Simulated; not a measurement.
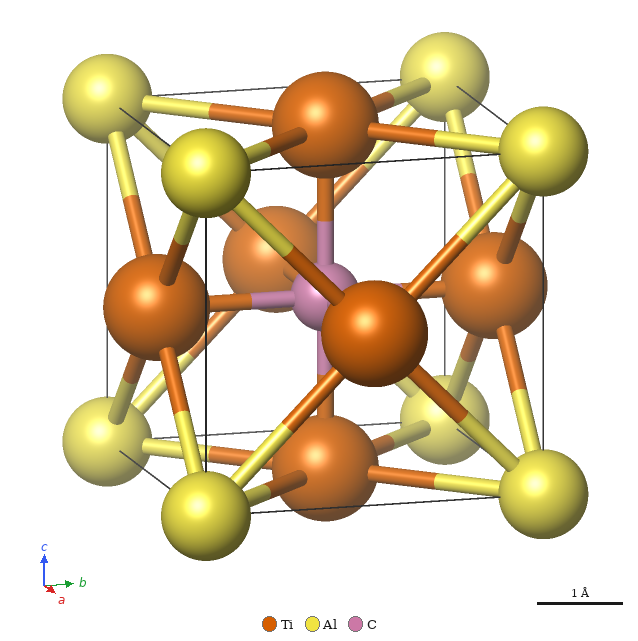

Crystal structure, ball-and-stick style, seen slightly off an axis. The wireframe shows the conventional unit cell. Cell: a = 4.18 Å, b = 4.18 Å, c = 4.18 Å, α = 90.00°, β = 90.00°, γ = 90.00°.

It goes back to a structure listed in the Materials Project. Earlier steps of the study may have refined or changed the cell and positions. It was run through an electronic-structure code as a DFT input.

> Caption:

Its composition is Ti3AlC. The structure has Pm-3m (No. 221) symmetry and a primitive cubic lattice. It adopts the structure known as cubic antiperovskite. The cell comprises 1 formula unit: 3 Ti, 1 Al, 1 C. The neighbours of Ti are four Al and two C in a distorted octahedral arrangement (about 3.0 Å to Al, 2.1 Å to C). Each Al atom is coordinated by twelve Ti in a cuboctahedral arrangement at about 3.0 Å. Each C has six Ti in an octahedral arrangement at about 2.1 Å. Some metal-metal contacts may not be counted. The bonds build a three-dimensional framework.

Results below were computed with DFT LDA, scalar-relativistic, plane waves, PAW; the settings were wavefunction cutoff 420 eV, an 8×8×8 grid in reciprocal space, Gaussian smearing of 0.1 eV, no spin polarisation.

> Metal, semiconductor or insulator?

No gap: in this calculation bands cross the Fermi level.

> How charged are the atoms, by the Bader scheme?

Ti +1.04 e; Al -0.96 e; C -2.15 e.

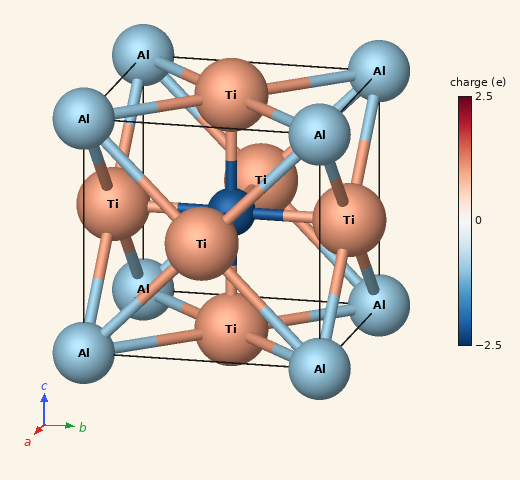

The atoms coloured by those charges. The run's cell of 5 atoms is drawn.

> Has the structure come to rest?

No. All forces vanish to within 0.01 eV/Å. The pressure is -8.2 GPa, so the cell would contract.

The LDA single point behind this (5 atoms in its input) needed 33 s (wall time) on one thread of Intel Xeon 6975P-C (Granite Rapids), with a peak memory of 0.43 GiB. Command: `dft run input.yaml --threads 1 --pin off --max-ram 2560MiB --backend cpu --events-out ev --progress --plain --runs-dir out`. The host was shared, so the time is rough. The program was a development build.
